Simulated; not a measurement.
## Zn$_{2}$SeS: GW calculation

- system: Zn$_{2}$SeS (P-4m2, 4 atoms in the cell)
- method: G0W0 on r2SCAN, plane waves, PAW, no spin polarisation

The structure derives from a Materials Project entry. The geometry comes from this level: r2SCAN. It belongs to a series of runs on one base structure; here: frequency model.

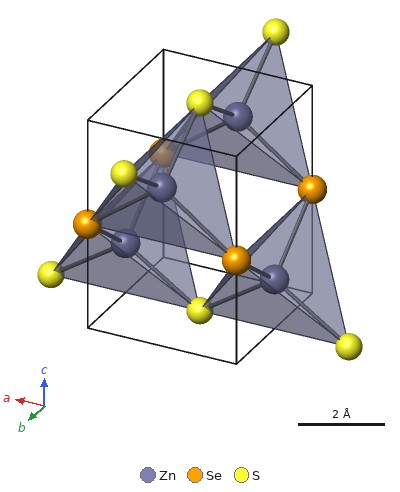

*The structure (polyhedral view of the cell of the calculation, seen at an oblique angle; polyhedra are completed across the faces of the cell).*

Input
```yaml
crystal:
  lattice:
    - [3.9090792117, 0.0, 0.0]
    - [0.0, 3.9090792117, 0.0]
    - [0.0, 0.0, 5.5226479056]
  atoms:
    - { symbol: Zn, position: [0.5, 0.0, 0.7629112388] }
    - { symbol: Zn, position: [0.0, 0.5, 0.2370887612] }
    - { symbol: Se, position: [0.0, 0.0, 0.5] }
    - { symbol: S, position: [0.5, 0.5, 0.0] }
kpoints:
  mp_grid: { grid: [4, 4, 2] }
hamiltonian:
  xc: r2scan
scf:
  occupations: { method: fixed }
gw:
  n_empty_bands: 317
  ecut_chi: 140
  qp_bands: [v2, c2]
  qp_kpoints: band_edges
  screening: { model: godby_needs }
```

Run as:
```bash
dft run input.yaml --threads 2 --pin off --max-ram 3686MiB --backend cpu --events-out ev --progress --plain --runs-dir out
```

What the program printed
```
Engine: dft, aarch64-unknown-linux-gnu
Pseudopotentials: kind: paw
Pseudopotential: Zn, paw, valence charge 12, recommended cutoff 500 eV (meta_gga), Zn.paw
Pseudopotential: Se, paw, valence charge 16, recommended cutoff 500 eV (meta_gga), Se.paw
Pseudopotential: S, paw, valence charge 6, recommended cutoff 500 eV (meta_gga), S.paw
Functional definition: r2SCAN
  parameter k0 = 0.174
  parameter k1 = 0.065
  parameter a1 = 4.9479
  exchange = r2scan_x(k0 = k0, k1 = k1, a1 = a1)
  correlation = r2scan_c
Crystal: 4 atoms, lattice volume = 84.391 Å³
Basis set: ecut = 500 eV, 2157 PW (Γ), exchange–correlation on 120×120×180 points (64 copies of the dense FFT grid, shifted against one another)
Bands: 28, of which v1, the nominal top of the filled ones, is band 23 counted from 1 (22 counted from 0)
Symmetry: 8 space group operations
Space group: P-4m2 (ITA 115), of the structure as read, at distance tolerance 4.4e-5 Å
k-points: 12 of 32
Non-local potential: Zn, projectors of the file, l = 0: 2, l = 1: 2, l = 2: 3, l = 3: 1
Non-local potential: Se, projectors of the file, l = 0: 2, l = 1: 2, l = 2: 3, l = 3: 1
Non-local potential: S, projectors of the file, l = 0: 2, l = 1: 2, l = 2: 2
PAW form: soft (Blöchl's): semilocal exchange-correlation on the pseudo side does not see the compensation charge
PAW frozen core: Zn, regenerated for the run's functional (the file was generated under x = pbe(κ = 0.804, μ = 0.2195149727645171), c = pbe(β = 0.06672455060314922))
PAW frozen core: Se, regenerated for the run's functional (the file was generated under x = pbe(κ = 0.804, μ = 0.2195149727645171), c = pbe(β = 0.06672455060314922))
PAW frozen core: S, regenerated for the run's functional (the file was generated under x = pbe(κ = 0.804, μ = 0.2195149727645171), c = pbe(β = 0.06672455060314922))
PAW one-centre angular grid: Zn, 590 points (default); XC on 261 of its mesh's 2673 points in the sphere
PAW one-centre angular grid: Se, 590 points (default); XC on 160 Gauss nodes
PAW one-centre angular grid: S, 302 points (default); XC on 160 Gauss nodes
Initial density: superposition of atomic densities (neutral atoms: chi_scale 0, normalization atom), corrected by the library's trained network
Initial wavefunctions: pseudopotential atomic-orbital guess
Functional: x = r2scan, c = r2scan; τ floored in thin density (d = 2e-4 eV/Å³)
SCF iter   1: F=—  HF=-13038.875788 eV  |F-HF|=—  |Δ(HF+E_count)|=         —  Δρ=1.49e-2  dr2=9.22e-2  dr2_τ=1.27e-2  ethr=1.77e-3  ⟨swp⟩=4.5  Hψ=1356  notcnv=0  defer=35
preconditioner: auto → Resta (q_TF=auto, 2.466 Å⁻¹)  ε∞=5.2  [insulator: Δε(μ)=2.176 eV  Ē_g=11.771 eV  n_scr=20 (ndim 8)  ℏωp=24.3 eV  f_vac=0.069  ε∞_Penn≈5.2]
SCF iter   2: F=—  HF=-13038.873153 eV  |F-HF|=—  |Δ(HF+E_count)|=   2.64e-3  Δρ=2.31e-3  dr2=4.05e-3  dr2_τ=4.79e-4  ethr=2.00e-4  ⟨swp⟩=2.2  Hψ=653  notcnv=0  defer=34
SCF iter   3: F=—  HF=-13038.870505 eV  |F-HF|=—  |Δ(HF+E_count)|=   2.65e-3  Δρ=3.23e-3  dr2=4.48e-3  dr2_τ=2.73e-5  ethr=8.80e-6  ⟨swp⟩=2.2  Hψ=544  notcnv=0  defer=36
SCF iter   4: F=—  HF=-13038.870165 eV  |F-HF|=—  |Δ(HF+E_count)|=   3.40e-4  Δρ=9.75e-4  dr2=5.42e-4  dr2_τ=8.52e-6  ethr=8.80e-6  ⟨swp⟩=3.0  Hψ=617  notcnv=0  defer=36
SCF iter   5: F=—  HF=-13038.870105 eV  |F-HF|=—  |Δ(HF+E_count)|=   5.98e-5  Δρ=2.02e-4  dr2=3.20e-5  dr2_τ=8.90e-7  ethr=1.18e-6  ⟨swp⟩=2.0  Hψ=624  notcnv=0  defer=36
SCF iter   6: F=—  HF=-13038.870121 eV  |F-HF|=—  |Δ(HF+E_count)|=   1.59e-5  Δρ=7.51e-5  dr2=6.14e-6  dr2_τ=1.95e-7  ethr=6.96e-8  ⟨swp⟩=2.9  Hψ=555  notcnv=0  defer=12
SCF iter   7: F=—  HF=-13038.870122 eV  |F-HF|=—  |Δ(HF+E_count)|=   7.03e-7  Δρ=2.47e-5  dr2=4.37e-7  dr2_τ=3.35e-9  ethr=1.33e-8  ⟨swp⟩=2.0  Hψ=530  notcnv=0  defer=12
SCF iter   8: F=-13038.870122 eV  HF=-13038.870122 eV  |F-HF|=6.89e-9  |Δ(HF+E_count)|=   2.18e-7  Δρ=7.84e-6  dr2=4.10e-8  dr2_τ=4.32e-10  ethr=2.17e-10  ⟨swp⟩=7.9  Hψ=1493  notcnv=0
SCF 1 converged in 8 iterations: F = -13038.870122 eV  dr2 = 4.10e-8
  greatest PAW one-centre occupation: 1.000 electrons in one spin orbital (limit 2), on the Se atom at site 2 (counted from 0), in its partial waves of l = 2
```

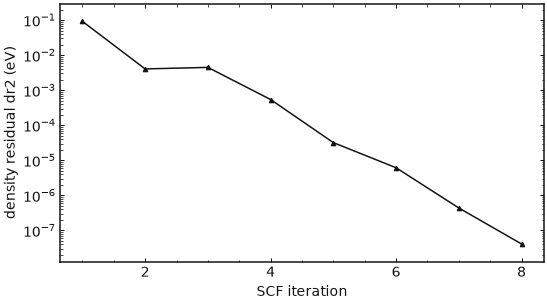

*Convergence of the self-consistent field: density residual dr2 against the SCF iteration.*

The residual falls almost steadily, with no more than small rises.

```
NSCF: frozen V_eff on 12 k-points
G₀W₀ screening: q 1/12
G₀W₀ screening: q 2/12 (q-point 3)
G₀W₀ screening: q 3/12 (q-point 4)
G₀W₀ screening: q 4/12 (q-point 7)
G₀W₀ screening: q 5/12 (q-point 8)
G₀W₀ screening: q 6/12 (q-point 9)
G₀W₀ screening: q 7/12 (q-point 10)
G₀W₀ screening: q 8/12 (q-point 5)
G₀W₀ screening: q 9/12 (q-point 6)
G₀W₀ screening: q 10/12 (q-point 2)
G₀W₀ screening: q 11/12
G₀W₀ screening: q 12/12
G₀W₀ self-energy: k 1/6
G₀W₀ self-energy: k 2/6
G₀W₀ self-energy: k 3/6
G₀W₀ self-energy: k 4/6
G₀W₀ self-energy: k 5/6
G₀W₀ self-energy: k 6/6
SCF converged after 8 iterations
Free energy (F): -13038.870122 eV
Harris-Foulkes:  -13038.870122 eV  (|F-HF|=6.89e-9)
Internal energy: -13038.870122 eV  (E = F + TS)
E sigma→0 (E₀):  -13038.870122 eV
Fermi energy:    6.163811 eV
--- Per-component energies (eV) ---
  E_band       = -400.027972
  E_kinetic    = 487.276626
  E_local      = -6596.758156  (includes V_loc(G=0)·N_el)
  E_nonlocal   = 669.525044
  E_hartree    = 2976.099469
  E_xc         = -438.043978
  E_vxc        = -307.530757  (∫ρ·V_xc dr)
  E_paw        = -6235.413889  (= ΣΔE_a)
  E_vpaw       = -620.144218  (= ΣTr[D̂ρ^β])
  E_aug_tail   = -0.000296  (compensation charges beyond the density's cutoff)
  E_vtau       = 15.397520  (kinetic-family band-sum trace: ∫τ·v_τ [+ j·A + Jᵃ·Aᵃ] dr)
  E_ewald      = -3899.315167
  E_core_change = -2.239774  (= ΣΔE_core)
  E_smearing   = -0.000000  (= −TS)
  E_closure    = 0.000000  (closes the sum)
  Σ components = -13038.870122   (vs F -13038.870122, Δ=0.00e0)
--- Band table (eV; the first three rows and the last of 12) ---
  k-point 0: bands = ["-41.2386", "-41.2386", "-41.2369", "-41.2246", "-41.2181", "-7.6141", "-6.4156", "-0.5389", "-0.5225", "-0.5225", "-0.4645", "-0.1992", "-0.1992", "-0.0500", "-0.0473", "0.0190", "0.1648", "1.3790", "3.7822", "3.7822", "6.0991", "6.1638", "6.1638", "8.3276", "9.6731", "10.2450", "12.7079", "12.7079"]
  k-point 1: bands = ["-41.2386", "-41.2386", "-41.2369", "-41.2246", "-41.2181", "-7.1216", "-7.0129", "-0.5611", "-0.5096", "-0.4255", "-0.4255", "-0.3390", "-0.3390", "-0.1011", "-0.0557", "-0.0255", "-0.0027", "3.3804", "3.4150", "4.4830", "4.4830", "5.1833", "5.1833", "10.5392", "10.6089", "11.0114", "11.1043", "14.9688"]
  k-point 2: bands = ["-41.2386", "-41.2386", "-41.2368", "-41.2244", "-41.2182", "-7.3284", "-6.4364", "-0.5007", "-0.4834", "-0.4602", "-0.4072", "-0.2518", "-0.1421", "-0.0594", "-0.0394", "-0.0146", "0.2669", "1.3763", "2.8709", "4.0628", "4.1800", "5.2183", "5.9780", "9.8854", "10.4758", "12.1865", "12.5185", "13.1456"]
  k-point 11: bands = ["-41.2387", "-41.2387", "-41.2366", "-41.2238", "-41.2183", "-6.4983", "-6.3228", "-0.3897", "-0.3897", "-0.2807", "-0.2215", "-0.0890", "-0.0890", "-0.0840", "-0.0840", "0.3012", "0.3095", "1.3961", "1.3961", "3.2154", "3.2959", "3.2959", "3.4272", "12.0094", "12.0835", "12.4238", "12.4238", "14.1383"]
--- G₀W₀: ω_p = 27.4150 eV, 32 q-points, 317 empty bands' worth ---
  eigenvalues of the whole cell's RPA ε∞ on this k-mesh (on a slab, of 1 + 4πα/V) = 6.1369, 6.7075, 6.7075; static W/v taken at q = 0 is 0.155200
  GN-PPA: 799138/3223561 pairs with Re ω̃² < 0 across q-mesh
  bands read: the sum over 340 bands ends inside a degenerate multiplet in 1 slot, whose members it reads at an even weight; the widest, k=11: bands 340 to 341 (counted from 1) at 1/2 each
  gw.qp_kpoints: band_edges: 6 of 12 stored k-points solved, in 1 pass; an edge of the gap read off the rows below is read off those points alone
    valence top: of the k-points left out ik 4 came nearest to being solved in a further pass, in band 23 (counted from 1, as in the quasiparticle table): it holds the edge there only if its correction is more favourable than any solved in that band by at least 0.618 eV; those differ by 0.128 eV
    conduction bottom: of the k-points left out ik 3 came nearest to being solved in a further pass, in band 24 (counted from 1, as in the quasiparticle table): it holds the edge there only if its correction is more favourable than any solved in that band by at least 1.774 eV; those differ by 0.359 eV
    ik  band        ε_KS         Σx   Σc(E_QP)       V_xc       Z   E_QP_lin       E_QP  E_QP is
     0    22      6.1638   -22.6340     2.3513   -19.6900  0.7975     5.5690     5.5710  root
     0    23      6.1638   -22.6340     2.3513   -19.6900  0.7975     5.5690     5.5710  root
     0    24      8.3276    -8.9933    -3.9754   -13.1606  0.8211     8.5197     8.5195  root
     0    25      9.6731    -7.1686    -3.6509   -10.8902  0.8291     9.7437     9.7437  root
     1    22      5.1833   -20.3370     2.3356   -17.3337  0.7997     4.5128     4.5156  root
     1    23      5.1833   -20.3370     2.3356   -17.3337  0.7997     4.5128     4.5156  root
     1    24     10.5392    -8.5217    -4.2488   -13.2155  0.8151    10.9853    10.9842  root
     1    25     10.6089    -6.7797    -4.0430   -10.9313  0.8227    10.7175    10.7175  root
     2    22      5.2183   -21.5008     2.4760   -18.3585  0.7950     4.5492     4.5519  root
     2    23      5.9780   -22.1457     2.3434   -19.1954  0.7978     5.3690     5.3711  root
     2    24      9.8854    -8.9911    -4.0603   -13.3200  0.8159    10.1545    10.1541  root
     2    25     10.4758    -8.1999    -3.9556   -12.3939  0.8229    10.7145    10.7141  root
     5    22      5.2613   -21.2629     2.3921   -18.2315  0.7966     4.6196     4.6220  root
     5    23      5.5989   -20.6567     2.2377   -17.7926  0.8009     4.9702     4.9725  root
     5    24      9.3947    -8.5887    -4.0310   -12.8859  0.8203     9.6614     9.6610  root
     5    25      9.6730    -8.6382    -4.0835   -13.0536  0.8221    10.0055    10.0049  root
     7    22      5.1113   -21.3327     2.4588   -18.2168  0.7950     4.4515     4.4542  root
     7    23      5.2511   -21.2509     2.4630   -18.1219  0.7946     4.5822     4.5850  root
     7    24     11.1090    -8.9429    -4.3922   -13.7767  0.8136    11.5518    11.5507  root
     7    25     11.1104    -8.4991    -4.3016   -13.1388  0.8166    11.4492    11.4485  root
    10    22      3.8524   -19.1679     2.5963   -15.8295  0.7921     3.1057     3.1104  root
    10    23      4.0511   -19.1417     2.4562   -15.9648  0.7923     3.3370     3.3304  root
    10    24      9.3810    -7.2429    -3.6035   -10.9328  0.8283     9.4674     9.4674  root
    10    25      9.8517    -7.0463    -3.6174   -10.6852  0.8293     9.8731     9.8731  root
```

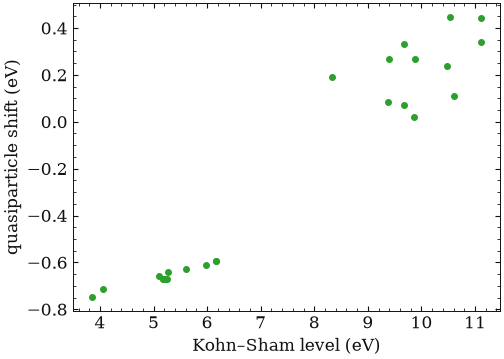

*Quasiparticle corrections (linearised) against the Kohn–Sham levels, for the bands and k-points computed.*

On this mesh the gap goes from 2.16 to 2.95 eV.

Summary

| quantity | value |
| --- | --- |
| outcome | converged |
| space group (tolerance 0.01 Å) | P-4m2 (115) |
| electrons treated | 46 |
| free energy | −13038.8701 eV |
| Fermi energy | 6.164 eV |
| gap on the k-point mesh | 2.16 eV |
| quasiparticle gap on the mesh | 2.95 eV |
| hardware | 2 threads of Arm Neoverse V1, 24 GiB of memory available, shared host |
| wall time | 2.5 min (CPU time 5 min) |
| peak memory | 1.2 GiB |

The GW levels are not extrapolated in basis or mesh.
